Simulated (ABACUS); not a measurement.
## Run report: HfO₂, geometry relaxation (part 1 of 2)

The run: geometry relaxation of HfO₂ (3 atoms in the cell). Method and program: Kohn-Sham DFT of a periodic cell, r2SCAN, SG15 ONCV 1.2 PBE, no spin polarisation (ABACUS 3.10.1).

The structure derives from an entry of the Crystallography Open Database.

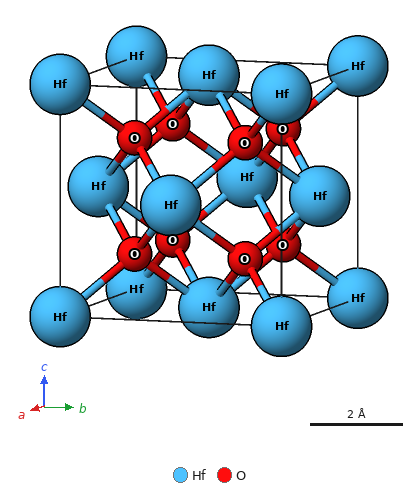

Fig. 1: The starting structure (ball-and-stick view of the cell 4 times as large as that of the calculation, set on its symmetry axes, seen slightly off an axis). Near neighbours in the crystal (not all of them lie inside the picture): Hf has 8 O at 2.21 Å; O has 4 Hf at 2.21 Å.

Key numbers:

```json
{"quantity": "outcome", "value": "converged"}
{"quantity": "space group (tolerance 0.01 Å)", "value": "Fm-3m (225)"}
{"quantity": "electrons treated", "value": "38"}
{"quantity": "free energy", "value": "−6947.0495 eV"}
{"quantity": "Fermi energy", "value": "20.954 eV"}
{"quantity": "gap on the k-point mesh", "value": "3.99 eV"}
{"quantity": "pressure", "value": "0.06 GPa"}
{"quantity": "final volume", "value": "31.47 Å³"}
{"quantity": "largest force (length of the vector) at the end", "value": "under 0.001 eV/Å"}
{"quantity": "final cell", "value": "a = 3.544 Å, b = 3.544 Å, c = 3.544 Å, α = 60.00°, β = 60.00°, γ = 60.00°"}
{"quantity": "hardware", "value": "4 threads of Intel Xeon (Sapphire Rapids), 16 GiB of memory available, shared host"}
```

Spin–orbit coupling is left out, which matters for Hf.

Input:
```python
"""Relaxation by an ASE optimiser with ABACUS as a small file-based calculator."""
import re
import subprocess
import numpy as np
from ase.calculators.calculator import Calculator, all_changes
from ase.filters import FrechetCellFilter
from ase.io import read
from ase.optimize import BFGSLineSearch
from ase.stress import full_3x3_to_voigt_6_stress
from ase.units import Bohr, GPa

atoms = read("POSCAR")
atoms = atoms[(-atoms.numbers).argsort(kind="stable")]  # ABACUS lists atoms element by element
pseudo = {'Hf': 'Hf_ONCV_PBE-1.2.upf', 'O': 'O_ONCV_PBE-1.2.upf'}
orbital = {}
magmoms = None
kmesh = [6, 6, 6]
params = {
    'suffix': 'HfO2',
    'calculation': 'scf',
    'basis_type': 'pw',
    'pseudo_dir': './',
    'symmetry': 1,
    'dft_functional': 'MGGA_X_R2SCAN+MGGA_C_R2SCAN',
    'ecutwfc': 97,
    'pseudo_rcut': 10,
    'nspin': 1,
    'nbands': 23,
    'ks_solver': 'dav',
    'smearing_method': 'fd',
    'smearing_sigma': 0.00367493,
    'scf_thr': 1e-08,
    'scf_nmax': 100,
    'mixing_type': 'broyden',
    'mixing_beta': 0.7,
    'cal_force': 1,
    'cal_stress': 1,
    'mixing_tau': 1,
    'kpar': 4,
}


def write_input(atoms):
    symbols = atoms.get_chemical_symbols()
    elements = list(dict.fromkeys(symbols))
    lines = ["ATOMIC_SPECIES"] + [f"{e} {atoms.get_masses()[symbols.index(e)]:.4f} {pseudo[e]}" for e in elements]
    if orbital:
        lines += ["", "NUMERICAL_ORBITAL"] + [orbital[e] for e in elements]
    lines += ["", "LATTICE_CONSTANT", f"{1 / Bohr:.10f}", "", "LATTICE_VECTORS"]
    lines += [" ".join(f"{x:.10f}" for x in v) for v in atoms.cell]
    lines += ["", "ATOMIC_POSITIONS", "Direct"]
    for e in elements:
        lines += ["", e, "0.0", str(symbols.count(e))]
        for i, p in enumerate(atoms.get_scaled_positions(wrap=False)):
            if symbols[i] == e:
                mag = "" if magmoms is None else " mag " + " ".join(str(x) for x in (magmoms[i] if isinstance(magmoms[i], list) else [magmoms[i]]))
                lines.append(" ".join(f"{x:.10f}" for x in p) + " 1 1 1" + mag)
    open("STRU", "w").write("\n".join(lines) + "\n")
    open("KPT", "w").write("K_POINTS\n0\nGamma\n%d %d %d 0 0 0\n" % tuple(kmesh))
    open("INPUT", "w").write("INPUT_PARAMETERS\n" + "".join(f"{k:<20s}{v}\n" for k, v in params.items()))


class Abacus(Calculator):
    implemented_properties = ["energy", "free_energy", "forces", "stress"]

    def calculate(self, atoms=None, properties=("energy",), system_changes=all_changes):
        super().calculate(atoms, properties, system_changes)
        write_input(self.atoms)
        subprocess.run(['mpirun', '-np', '4', 'abacus'], check=True)
        log = open("OUT.HfO2/running_scf.log").read()
        if "charge density convergence is achieved" not in log:
            raise RuntimeError("SCF not converged")
        rows = lambda title, n: np.array([l.split()[-3:] for l in log.split(title)[-1].split("\n")[2:2 + n]], float)
        energy = float(re.findall(r"FINAL_ETOT_IS (\S+)", log)[-1])
        stress = -rows("TOTAL-STRESS", 3) / 10 * GPa  # ABACUS prints kbar, compression positive
        self.results = dict(energy=energy, free_energy=energy, forces=rows("TOTAL-FORCE", len(self.atoms)), stress=full_3x3_to_voigt_6_stress(stress))


atoms.calc = Abacus()
opt = BFGSLineSearch(FrechetCellFilter(atoms), logfile="opt.log", trajectory="relax.traj")
print("optimiser converged:", opt.run(fmax=0.03, steps=60))
```

File POSCAR:
```
HfO2
1.0
    0.0000000000      2.5575000000      2.5575000000
    2.5575000000      0.0000000000      2.5575000000
    2.5575000000      2.5575000000      0.0000000000
Hf O
1 2
Direct
    0.0000000000      0.0000000000      0.0000000000
    0.7500000000      0.7500000000      0.7500000000
    0.2500000000      0.2500000000      0.2500000000
```

File INPUT:
```
INPUT_PARAMETERS
suffix              HfO2
calculation         scf
basis_type          pw
pseudo_dir          ./
symmetry            1
dft_functional      MGGA_X_R2SCAN+MGGA_C_R2SCAN
ecutwfc             97
pseudo_rcut         10
nspin               1
nbands              23
ks_solver           dav
smearing_method     fd
smearing_sigma      0.00367493
scf_thr             1e-08
scf_nmax            100
mixing_type         broyden
mixing_beta         0.7
cal_force           1
cal_stress          1
mixing_tau          1
kpar                4
```

File STRU:
```
ATOMIC_SPECIES
Hf 178.4900 Hf_ONCV_PBE-1.2.upf
O 15.9990 O_ONCV_PBE-1.2.upf

LATTICE_CONSTANT
1.8897261258

LATTICE_VECTORS
0.0000000000 2.5059599501 2.5059599501
2.5059599501 0.0000000000 2.5059599501
2.5059599501 2.5059599501 0.0000000000

ATOMIC_POSITIONS
Direct

Hf
0.0
1
0.0000000000 0.0000000000 -0.0000000000 1 1 1

O
0.0
2
0.7500000000 0.7500000000 0.7500000000 1 1 1
0.2500000000 0.2500000000 0.2500000000 1 1 1
```

File KPT:
```
K_POINTS
0
Gamma
6 6 6 0 0 0
```

Launch command:
```bash
OMP_NUM_THREADS=1 python run_abacus.py > log
```

Log:
```
ABACUS v3.10.1

               Atomic-orbital Based Ab-initio Computation at UStc

 ------------------------------------------------------------------------------------

 READING GENERAL INFORMATION
                           global_out_dir = OUT.HfO2/
                           global_in_card = INPUT
                               pseudo_dir = ./
                              orbital_dir =
                                    DSIZE = 4
                                    GSIZE = 1

 READING UNITCELL INFORMATION
                                    ntype = 2
                  lattice constant (Bohr) = 1.88973
              lattice constant (Angstrom) = 1

 READING ATOM TYPE 1
                               atom label = Hf
                      L=0, number of zeta = 1
                      L=1, number of zeta = 1
                      L=2, number of zeta = 1
             number of atom for this type = 1

 READING ATOM TYPE 2
                               atom label = O
                      L=0, number of zeta = 1
                      L=1, number of zeta = 1
                      L=2, number of zeta = 1
             number of atom for this type = 2

                        TOTAL ATOM NUMBER = 3
DIRECT COORDINATES
    atom                   x                   y                   z     mag                  vx                  vy                  vz
taud_Hf1            0.0000000000        0.0000000000        0.0000000000  0.0000        0.0000000000        0.0000000000        0.0000000000
taud_O1            0.7500000000        0.7500000000        0.7500000000  0.0000        0.0000000000        0.0000000000        0.0000000000
taud_O2            0.2500000000        0.2500000000        0.2500000000  0.0000        0.0000000000        0.0000000000        0.0000000000

                          Volume (Bohr^3) = 212.397
                             Volume (A^3) = 31.474

 Lattice vectors: (Cartesian coordinate: in unit of a_0)
                   +0            +2.50596            +2.50596
             +2.50596                  +0            +2.50596
             +2.50596            +2.50596                  +0
 Reciprocal vectors: (Cartesian coordinate: in unit of 2 pi/a_0)
            -0.199524           +0.199524           +0.199524
            +0.199524           -0.199524           +0.199524
            +0.199524           +0.199524           -0.199524
 The esolver type has been set to : ksdft_pw

                PAO radial cut off (Bohr) = 10

 Read in pseudopotential file is Hf_ONCV_PBE-1.2.upf
                     pseudopotential type = NC
          exchange-correlation functional = PBE
                 nonlocal core correction = 0
                        valence electrons = 26
                                     lmax = 3
                           number of zeta = 0
                     number of projectors = 8
                           L of projector = 0
                           L of projector = 0
                           L of projector = 1
                           L of projector = 1
                           L of projector = 2
                           L of projector = 2
                           L of projector = 3
                           L of projector = 3
 XC functional updated to : MGGA_X_R2SCAN+MGGA_C_R2SCAN
          exchange-correlation functional = MGGA_X_R2SCAN+MGGA_C_R2SCAN
                PAO radial cut off (Bohr) = 10

 Read in pseudopotential file is O_ONCV_PBE-1.2.upf
                     pseudopotential type = NC
          exchange-correlation functional = PBE
                 nonlocal core correction = 0
                        valence electrons = 6
                                     lmax = 1
                           number of zeta = 0
                     number of projectors = 4
                           L of projector = 0
                           L of projector = 0
                           L of projector = 1
                           L of projector = 1
 XC functional updated to : MGGA_X_R2SCAN+MGGA_C_R2SCAN
          exchange-correlation functional = MGGA_X_R2SCAN+MGGA_C_R2SCAN
     initial pseudo atomic orbital number = 0

 SETUP THE ELECTRONS NUMBER
            electron number of element Hf = 26
      total electron number of element Hf = 26
             electron number of element O = 6
       total electron number of element O = 12
            AUTOSET number of electrons:  = 38
                           occupied bands = 19
                                   NBANDS = 23
                                   NLOCAL = 27

%%%%%%%%%%%%%%%%%%%%%%%%%%%%%%%%%%%%%%%%%%%%%%%%%%%%%%%%%%%%%%%%%%%%%%%%%%%%%%%%%%%%%%%%%%%%%%%%%%%%%%%%%%
 Warning: the number of valence electrons in pseudopotential > 4 for Hf: [Xe] 4f14 5d2 6s2
 Pseudopotentials with additional electrons can yield (more) accurate outcomes, but may be less efficient.
 If you're confident that your chosen pseudopotential is appropriate, you can safely ignore this warning.
%%%%%%%%%%%%%%%%%%%%%%%%%%%%%%%%%%%%%%%%%%%%%%%%%%%%%%%%%%%%%%%%%%%%%%%%%%%%%%%%%%%%%%%%%%%%%%%%%%%%%%%%%%

 SETUP THE PLANE WAVE BASIS
 energy cutoff for charge/potential (unit:Ry) = 388
            fft grid for charge/potential = [ 45, 45, 45 ]
                        fft grid division = [ 1, 1, 1 ]
        big fft grid for charge/potential = [ 45, 45, 45 ]
                                     nbxx = 91125
                                     nrxx = 91125

 SETUP PLANE WAVES FOR CHARGE/POTENTIAL
                    number of plane waves = 27317
                         number of sticks = 1189

 PARALLEL PW FOR CHARGE/POTENTIAL
     PROC   COLUMNS(POT)             PW
        1           1189          27317
 --------------- sum -------------------
        1           1189          27317
                            number of |g| = 296
                                  max |g| = 34.8735
                                  min |g| = 0

----------- Double Check Mixing Parameters Begin ------------
mixing_type: broyden
mixing_beta: 0.7
mixing_gg0: 1
mixing_gg0_min: 0.1
mixing_ndim: 8
----------- Double Check Mixing Parameters End ------------

 LATTICE VECTORS: (CARTESIAN COORDINATE: IN UNIT OF A0)
                   +0            +2.50596            +2.50596
             +2.50596                  +0            +2.50596
             +2.50596            +2.50596                  +0
                       right hand lattice = 1
                                   NORM_A = 3.54396
                                   NORM_B = 3.54396
                                   NORM_C = 3.54396
                           ALPHA (DEGREE) = 60
                           BETA  (DEGREE) = 60
                           GAMMA (DEGREE) = 60

 The lattice vectors have been changed (STRU_SIMPLE.cif)

(for optimal symmetric configuration:)
                             BRAVAIS TYPE = 3
                     BRAVAIS LATTICE NAME = 03. Cubic F (face-centered)
                                    ibrav = 3
                                    IBRAV = 3
                                  BRAVAIS = FACE CENTERED CUBIC
                       LATTICE CONSTANT A = 5.01192
Original cell was already a primitive cell.
                        ROTATION MATRICES = 48
              PURE POINT GROUP OPERATIONS = 48
                   SPACE GROUP OPERATIONS = 48
                              POINT GROUP = O_h
               POINT GROUP IN SPACE GROUP = O_h

 SETUP K-POINTS
                                    nspin = 1
                   Input type of k points = Monkhorst-Pack(Gamma)
                                   nkstot = 216
                       right hand lattice = 1
(for reciprocal lattice: )
                             BRAVAIS TYPE = 2
                     BRAVAIS LATTICE NAME = 02. Cubic I (body-centered)
                                    ibrav = 2
                       right hand lattice = 1
(for k-lattice: )
                             BRAVAIS TYPE = 2
                     BRAVAIS LATTICE NAME = 02. Cubic I (body-centered)
                                    ibrav = 2
                       right hand lattice = 1
                        ROTATION MATRICES = 48
                               nkstot_ibz = 16
K-POINTS REDUCTION ACCORDING TO SYMMETRY
     IBZ    DIRECT_X    DIRECT_Y    DIRECT_Z  WEIGHT  ibz2bz
       1  0.00000000  0.00000000  0.00000000  0.0046       0
       2  0.16666667  0.16666667  0.16666667  0.0370       1
       3  0.33333333  0.33333333  0.33333333  0.0370       2
       4  0.50000000  0.50000000  0.50000000  0.0185       3
       5  0.16666667  0.16666667  0.00000000  0.0278       7
       6  0.33333333  0.33333333  0.16666667  0.1111       8
       7  0.50000000  0.50000000  0.33333333  0.1111       9
       8  0.50000000  0.33333333  0.33333333  0.1111      10
       9  0.33333333  0.16666667  0.16666667  0.0556      11
      10  0.33333333  0.33333333  0.00000000  0.0278      14
      11  0.50000000  0.50000000  0.16666667  0.1111      15
      12 -0.33333333  0.33333333  0.33333333  0.0556      16
      13  0.50000000  0.50000000  0.00000000  0.0139      21
      14  0.50000000  0.33333333  0.16666667  0.1111      51
      15  0.50000000  0.33333333 -0.33333333  0.1111      52
      16  0.50000000  0.33333333 -0.16666667  0.0556      58

                               nkstot now = 16
[... K-POINTS DIRECT COORDINATES: 16 rows ...]

           k-point number in this process = 4
       minimum distributed K point number = 4
[... stars of the k points ...]

[... K-POINTS CARTESIAN COORDINATES: 4 rows ...]

[... K-POINTS DIRECT COORDINATES: 4 rows ...]

 SETUP PLANE WAVES FOR WAVE FUNCTIONS
     energy cutoff for wavefunc (unit:Ry) = 97
              fft grid for wave functions = [ 45, 45, 45 ]
                    number of plane waves = 4015
                         number of sticks = 337

 PARALLEL PW FOR WAVE FUNCTIONS
     PROC   COLUMNS(POT)             PW
        1            337           4015
 --------------- sum -------------------
        1            337           4015

 SETUP NONLOCAL PSEUDOPOTENTIALS IN PLANE WAVE BASIS
 Hf non-local projectors:
 projector 1 L=0
 projector 2 L=0
 projector 3 L=1
 projector 4 L=1
 projector 5 L=2
 projector 6 L=2
 projector 7 L=3
 projector 8 L=3
 O non-local projectors:
 projector 1 L=0
 projector 2 L=0
 projector 3 L=1
 projector 4 L=1
      TOTAL NUMBER OF NONLOCAL PROJECTORS = 48

 Init Non-Local PseudoPotential table :
 Init Non-Local-Pseudopotential done.

                                     npwx = 3479

 -------------------------------------------
 SELF-CONSISTENT
 -------------------------------------------
                                 init_chg = atomic

 PW ALGORITHM --------------- ION=   1  ELEC=   1--------------------------------

 Density error is 1.02958533313
                          Error Threshold = 0.01
----------------------------------------------------------
     Energy           Rydberg                 eV
----------------------------------------------------------
 E_KohnSham     -510.0583560317      -6939.6999545439
 E_Harris       -513.2334522020      -6982.8993541573
 E_Fermi        1.5436903307         21.0029844453
----------------------------------------------------------

 PW ALGORITHM --------------- ION=   1  ELEC=   2--------------------------------

 Density error is 0.683079662376
                          Error Threshold = 0.00270943508719
```
